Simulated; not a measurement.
# Band-structure calculation, with input and output: Sn

Sn (1 atom in the cell), computed with DFT, PBEsol, all-electron LAPW, scalar-relativistic, no spin polarisation.

The structure derives from an entry of the Crystallography Open Database. It belongs to a series of runs on one base structure; here: equal xx and yy strain of -1 %.

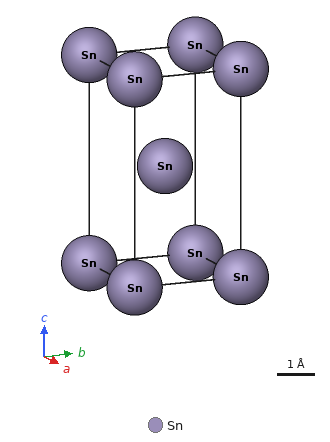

Figure 1. The structure (spheres-only view of the cell 2 times as large as that of the calculation, set on its symmetry axes, seen slightly off an axis).

Key numbers

| quantity | value |
| --- | --- |
| outcome | converged |
| space group (tolerance 0.01 Å) | I4/mmm (139) |
| electrons in bands | 22 |
| free energy | −168014.9435 eV |
| Fermi energy | 12.577 eV |
| pressure | −3.31 GPa |
| electronic character | metal |
| largest force (length of the vector) | under 0.001 eV/Å |
| hardware | 1 thread of Intel Xeon (Sapphire Rapids), 64 GiB of memory available, shared host |
| wall time | 64 s |
| peak memory | 1.2 GiB |

Notes

Warnings of the run: the k-point mesh lowers the symmetry that the run can use.

Input
```yaml
crystal:
  lattice:
    - [-1.5748425, 1.5748425, 2.91565]
    - [1.5748425, -1.5748425, 2.91565]
    - [1.5748425, 1.5748425, -2.91565]
  atoms:
    - { symbol: Sn, position: [0.0, 0.0, 0.0] }
kpoints:
  mp_grid: { grid: [15, 15, 18] }
  band_path:
    path:
      - [0.0, 0.0, 0.0]
      - [0.0, 0.0, 0.5]
      - [0.25, 0.25, 0.25]
      - [0.0, 0.5, 0.0]
      - [0.0, 0.0, 0.0]
      - [0.5, 0.5, -0.5]
      - [0.3229362589, 0.6770637411, -0.3229362589]
      - [-0.3229362589, 0.3229362589, 0.3229362589]
      - [0.0, 0.0, 0.0]
    npoints: 5
scf:
  occupations: { method: fermi_dirac, width: 0.08 }
hamiltonian:
  xc: pbesol
  pseudopotentials: { kind: all_electron, lapw: { basis_error: 0.00025 } }
output:
  forces: true
  stress: true
  eigenvalues: true
```

Command:
```bash
dft run input.yaml --threads 1 --pin off --max-ram 3072MiB --backend cpu --events-out ev --progress --plain --runs-dir out
```

Output
```
Warning: crystal.symmetry: narrowed to the stabiliser of the k-point mesh — unitary ops 16 → 4; excluded 12 operations that carry a point of the 15×15×18 mesh (shift [0, 0, 0]) off the mesh (the run samples exactly the mesh kpoints.mp_grid names, as under crystal.symmetry.detect: false, and its converged state has the mesh's symmetry, not the crystal's; ε∞, the Born charges and the force constants of a linear response (`dielectric:` by the response, `phonons.method: dfpt`) are averaged over those of the crystal's operations that the state keeps within a tolerance, where `mesh_tensors`, `unaveraged_element` or `gamma_mean_max_change_ev_ang2` stands beside them; a row that `dielectric.field_direction` solves alone is averaged likewise, with nothing beside; a Γ-centred mesh of equal divisions is mapped onto itself by every operation and keeps the whole group, as does a half-shifted one under kpoints.further_shifts: images)
LAPW: plane waves up to 7.638 Å⁻¹, error target 2.5e-4 eV per atom; small_component_spin mean_spin; Sn in spheres of 1.575 Å, 22 of its electrons in bands, Dirac shells [] (how accurate: hamiltonian.pseudopotentials.lapw.basis_error, Limitations)
Engine: dft, x86_64-unknown-linux-gnu
Pseudopotentials: kind: all_electron
Pseudopotential: Sn, LAPW, valence charge 22, lapw/all_electron/scalar/gaussian/Sn, Koelling and Harmon's equation, gaussian nucleus
Functional definition: PBEsol
  exchange = pbesol_x
  correlation = pbesol_c
Crystal: 1 atoms, lattice volume = 28.925 Å³
Basis set: ecut = 222.2879967591135 eV, 211 PW (Γ), FFT grids on a1+a3, a2+a3, a3, exchange–correlation at level 2
Bands: 15, of which v1, the nominal top of the filled ones, is band 11 counted from 1 (10 counted from 0)
Symmetry: 4 space group operations
k-points: 1088 of 4050
Non-local potential: Sn, projectors of the file, none
Initial density: superposition of atomic densities (chi_scale 0.1, normalization cell)
Initial wavefunctions: plane waves of lowest kinetic energy (no species holds an atomic orbital)
Functional: x = pbesol(κ = 0.804, μ = 0.12345679012345678), c = pbesol(β = 0.046)
iter 1 solved again at ethr=6.86e-5 eV; its pass at ethr=1.00e-1 eV (dr2=1.51e-2 eV) is discarded
SCF iter   1: F=—  HF=-168014.960450 eV  |F-HF|=—  |Δ(HF+E_count)|=         —  Δρ=7.63e-3  dr2=1.52e-2  ethr=6.86e-5  ⟨swp⟩=3.1  Hψ=115071  notcnv=0
preconditioner: auto → Kerker (q_TF=auto, 2.607 Å⁻¹)  [metal: Δε(μ)=0.009 eV  Ē_g=22.593 eV  σ=0.080 eV  W_gap=0.03  n_scr=10 (ndim 8)  ℏωp=25.8 eV  f_vac=0.000  D(μ)=0.63/eV (n_scr^D=0)]
SCF iter   2: F=—  HF=-168014.945679 eV  |F-HF|=—  |Δ(HF+E_count)|=   1.48e-2  Δρ=4.80e-3  dr2=6.75e-3  ethr=6.86e-5  ⟨swp⟩=2.0  Hψ=47043  notcnv=0  defer=1
SCF iter   3: F=—  HF=-168014.943726 eV  |F-HF|=—  |Δ(HF+E_count)|=   1.95e-3  Δρ=2.46e-3  dr2=1.99e-3  ethr=3.07e-5  ⟨swp⟩=2.0  Hψ=47045  notcnv=0
SCF iter   4: F=—  HF=-168014.943437 eV  |F-HF|=—  |Δ(HF+E_count)|=         —  Δρ=1.01e-3  dr2=3.81e-4  ethr=9.05e-6  ⟨swp⟩=2.0  Hψ=47044  notcnv=0
the basis was enlarged: its passes take 112.0 KiB over the memory plan, 1 of 1 planned eigensolver slots
iter 5 solved again at ethr=4.48e-8 eV; its pass at ethr=1.73e-6 eV (dr2=9.86e-6 eV) is discarded
SCF iter   5: F=—  HF=-168014.943506 eV  |F-HF|=—  |Δ(HF+E_count)|=   6.90e-5  Δρ=1.63e-4  dr2=9.83e-6  ethr=4.48e-8  ⟨swp⟩=2.0  Hψ=79944  notcnv=0
SCF iter   6: F=—  HF=-168014.943507 eV  |F-HF|=—  |Δ(HF+E_count)|=   4.51e-7  Δρ=6.91e-5  dr2=1.88e-6  ethr=4.47e-8  ⟨swp⟩=2.0  Hψ=47044  notcnv=0
SCF iter   7: F=—  HF=-168014.943507 eV  |F-HF|=—  |Δ(HF+E_count)|=   5.76e-8  Δρ=1.82e-5  dr2=1.57e-7  ethr=8.54e-9  ⟨swp⟩=2.0  Hψ=47044  notcnv=0
SCF iter   8: F=-168014.943507 eV  HF=-168014.943507 eV  |F-HF|=2.42e-9  |Δ(HF+E_count)|=  2.91e-11  Δρ=5.01e-6  dr2=7.14e-9  ethr=7.15e-10  ⟨swp⟩=2.0  Hψ=47044  notcnv=0
SCF 1 converged in 8 iterations: F = -168014.943507 eV  dr2 = 7.14e-9
NSCF: frozen V_eff on 41 k-points
SCF converged after 8 iterations
Free energy (F): -168014.943507 eV
Harris-Foulkes:  -168014.943507 eV  (|F-HF|=2.42e-9)
Internal energy: -168014.930295 eV  (E = F + TS)
E sigma→0 (E₀):  -168014.936901 eV
Entropy (-TS):   -0.013212 eV (-13.212 meV/atom)
Fermi energy:    12.577379 eV
--- Per-component energies (eV) ---
  E_band       = -724.101758
  E_kinetic    = 176689.535194
  E_xc         = -4421.657072
  E_electrostatic = -340282.808416  (all electrons and nuclei)
  E_smearing   = -0.013212  (= −TS)
  E_closure    = 0.000000  (closes the sum)
  E_atoms      = -168010.797820  (free atoms, spherical and without spin; not in F)
  Σ components = -168014.943507   (vs F -168014.943507, Δ=0.00e0)
  Basis errors (estimates in eV, not in F): energy 8.1e-5 per atom: plane waves 7.5e-5 (4.0e-5 summed), levels above the bands 1.9e-49, relativity 4.1e-9, radial functions 6.5e-6, core shells 1.0e-9; eigenvalues (radial functions only) 4.1e-6; not estimated: angular momenta, meshes, grids; target (lapw.basis_error) 2.5e-4; muffin-tin radii Sn 1.575 Å
--- Forces (eV/Å), atoms counted from 1 ---
  atom   1  Sn     0.00000000    -0.00000000     0.00000000
  max |Σ_I F_I| component: 4.93e-32 eV/Å
--- Stress (GPa, compression-positive) ---
       -2.417936       0.052946      -0.027417
        0.052946      -2.417936      -0.027417
       -0.027417      -0.027417      -5.105962
  P = ⅓ Tr σ = -3.3139 GPa (-33.139 kbar)
--- Band table (eV; the first three rows and the last of 1088) ---
  k-point 0: bands = ["-116.6750", "-72.5254", "-72.4945", "-72.4942", "-8.9977", "-8.8988", "-8.8018", "-8.8016", "-8.7143", "1.8496", "18.3283", "20.0108", "20.0111", "23.0357", "23.7677"]
  k-point 1: bands = ["-116.6750", "-72.5254", "-72.4946", "-72.4943", "-8.9867", "-8.8941", "-8.8048", "-8.8019", "-8.7189", "1.9461", "18.2614", "19.3773", "19.5987", "22.9862", "23.0992"]
  k-point 2: bands = ["-116.6750", "-72.5254", "-72.4950", "-72.4947", "-8.9547", "-8.8808", "-8.8140", "-8.8019", "-8.7323", "2.2356", "18.0157", "18.1623", "18.6730", "21.8438", "22.6724"]
  k-point 1087: bands = ["-116.6750", "-72.5262", "-72.4947", "-72.4944", "-9.0188", "-8.9083", "-8.7391", "-8.7379", "-8.7033", "5.2269", "8.2663", "16.7278", "16.7718", "20.6505", "20.9694"]
```

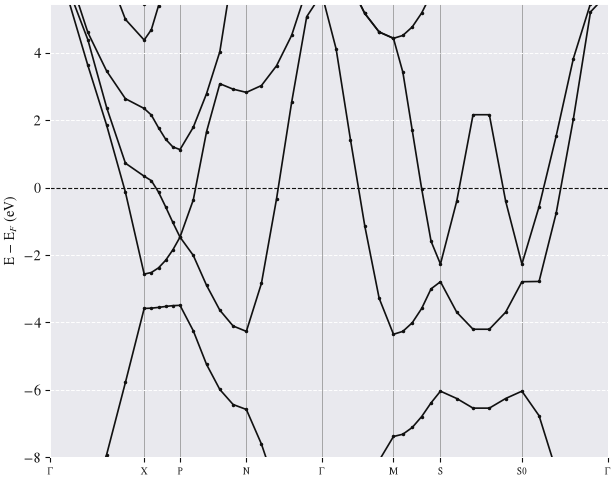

Figure 2. Band structure along Γ–X–P–N–Γ–M–S–S0–Γ, with energies from the Fermi level. Bands cross the Fermi level: a metal at this level of theory.
